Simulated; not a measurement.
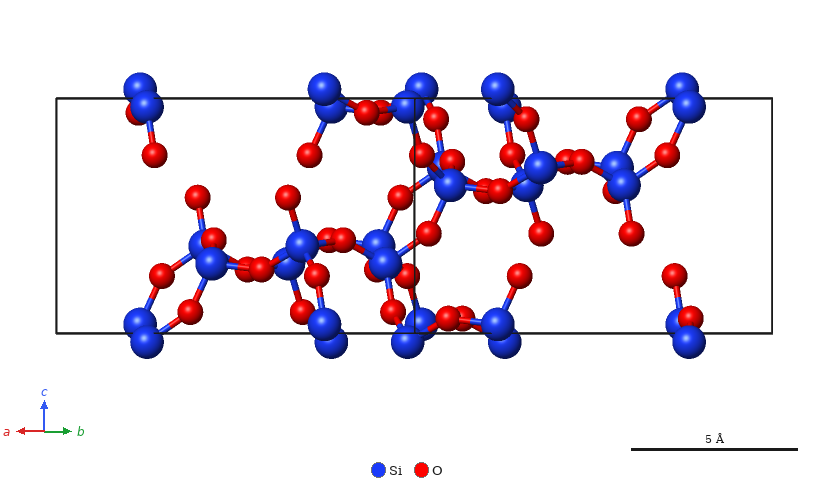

View along [110], drawn as a ball-and-stick model. The lines enclose the conventional unit cell; boundary atoms appear with their images.

The cell is given by a = 12.492 Å, b = 12.492 Å, c = 7.113 Å, α = 90.00°, β = 90.00°, γ = 120.00°.

The composition is SiO2.

**Lattice type?**

Rhombohedral (trigonal R) lattice; the crystal system is trigonal.

**Which atoms are bonded to O?**

Each O has two Si in a bent arrangement at about 1.6 Å.

**What is the coordination of Si?**

Each Si has four O in a tetrahedral arrangement at about 1.6 Å.

**What is the topology of the bonding, in broad terms?**

The bonds build a three-dimensional framework.

The initial geometry was a structure listed in the Materials Project. Earlier steps of the study may have refined or changed the cell and positions. A calculation with the program used it as input.

Time and hardware: the run behind this (18 atoms in its input) needed 15 s on 4 threads of Arm Neoverse N1, with a peak memory of 0.93 GiB. The host was shared, and the program was a development build.
